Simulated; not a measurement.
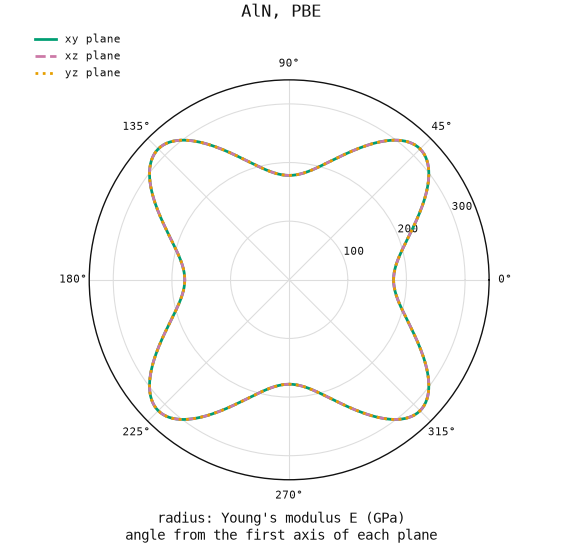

The picture above shows the Young's modulus as a function of direction in the xy, xz and yz planes for AlN, space group F-43m (No. 216).

Starting cell:
```yaml
crystal:
  lattice:
    - [0.00000, 2.18399, 2.18399]
    - [2.18399, 0.00000, 2.18399]
    - [2.18399, 2.18399, 0.00000]
  atoms:
    - { symbol: Al, position: [0.00000, 0.00000, 0.00000] }
    - { symbol: N, position: [0.25000, 0.25000, 0.25000] }
```

How it was computed, with an electronic-structure code: all-electron LAPW DFT, no spin polarisation; elastic constants in Voigt order on the axes of the given cell. Level: PBE.

k mesh 7×7×7; occupations Fermi–Dirac; smearing width 0.05 eV; potentials all electron LAPW, scalar relativistic; wave cutoff 403.6 eV; density cutoff 1615 eV; program settings basis error eV/atom 0.001.

This calculation gives: bulk modulus 211.1 GPa, shear modulus 121.2 GPa, least Young's modulus over all directions 178.1 GPa and largest 425.4 GPa.

Now Al is replaced by Ga on all its sites, which gives GaN in the same structure (cell of 11.44 Å³/atom against 10.42). The second calculation uses wave cutoff 449.80485 eV. How do these quantities change?

The bulk modulus falls from 211.1 to 193.6 GPa (−8.3 %), the shear modulus falls from 121.2 to 104.4 GPa (−14 %), the least Young's modulus over all directions falls from 178.1 to 164.4 GPa (−7.7 %) and the largest falls from 425.4 to 358.2 GPa (−16 %).

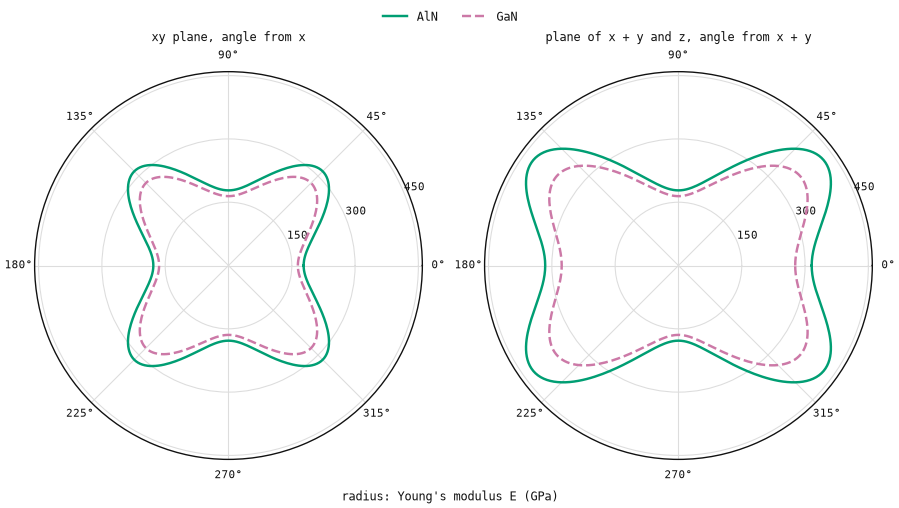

The two results together.

For both, limits of the calculation: cell stressed by over 3 GPa.

Time and hardware: of two timed runs behind this (PBE elastic-constant; inputs of 2 atoms), the shorter needed 82 s of wall time and the longer 2.3 min, on one thread of Arm Neoverse V1 or Intel Xeon Platinum 8259CL (Skylake/Cascade Lake). Launch command: `dft run input.yaml --threads 1 --pin off --max-ram 3072MiB --backend cpu --events-out ev --progress --plain --runs-dir out`. The hosts were shared, so the times are rough. The program was a development build.
